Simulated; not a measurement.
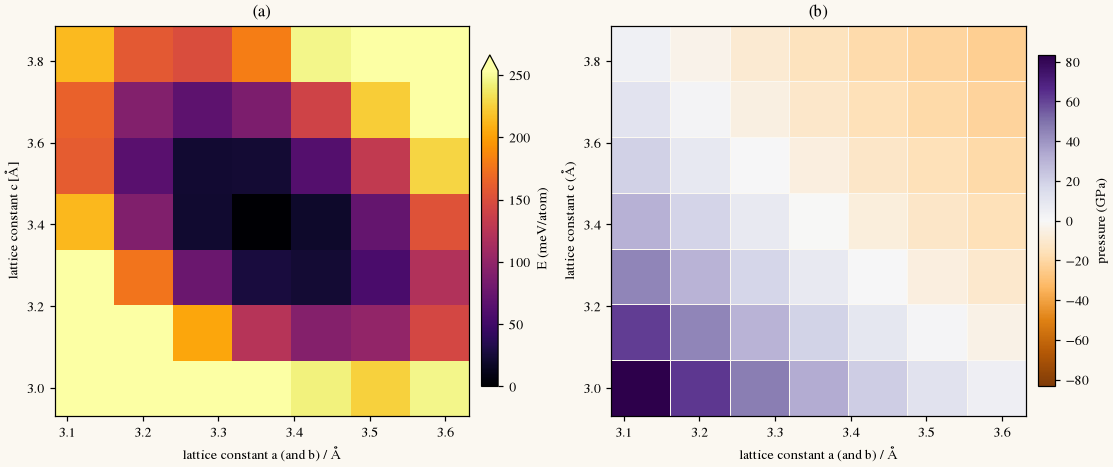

HfS (P-6m2, No. 187; 2 atoms in the cell). The energy is mapped over the lattice constants a and c of the conventional cell. First axis: lattice constant a (and b). Second axis: lattice constant c. Nothing is relaxed (symmetry fixes all fractional coordinates). The grid has 7 × 7 points. Points are written as (first, second). Energies: meV/atom, counted from the lowest grid point. Computed with an electronic-structure code, DFT PBEsol, scalar-relativistic, plane waves, PAW. Settings: cutoff 420 eV, k-mesh 15×15×14 in the order of the run's cell vectors, gaussian smearing 0.15 eV, no spin polarisation.

Panel (a) is the energy; panel (b) is the computed pressure, in GPa.

In the figure: one coloured cell a grid point, one colour for all values above the top of the scale.

> How does the pressure vary over the map, and what is it at the lowest grid point?

It runs from −24 GPa at (3.592 Å, 3.818 Å) to 83 GPa at (3.122 Å, 3.000 Å). At the lowest grid point, (3.357 Å, 3.409 Å), it is 0 GPa.

```csv
"lattice constant c ↓, lattice constant a (and b) →",3.122,3.201,3.279,3.357,3.436,3.514,3.592
3.818,4,−3,−10,−15,−19,−21,−24
3.682,11,2,−5,−11,−16,−19,−22
3.546,20,9,1,−6,−12,−16,−20
3.409,31,18,8,0,−7,−12,−16
3.273,45,30,18,8,0,−6,−11
3.136,62,45,31,19,10,2,−4
3.000,83,63,47,33,21,12,5
```

PAW datasets: the set soft_1.

A run of the calculation behind this (2 atoms in its input) needed 11 min of wall time on one thread of Arm Neoverse V2. The command was `dft run input.yaml --threads 1 --pin off --max-ram 2048MiB --backend cpu --events-out ev --progress --plain --runs-dir out`. The host was shared with other jobs. The program was a development build.
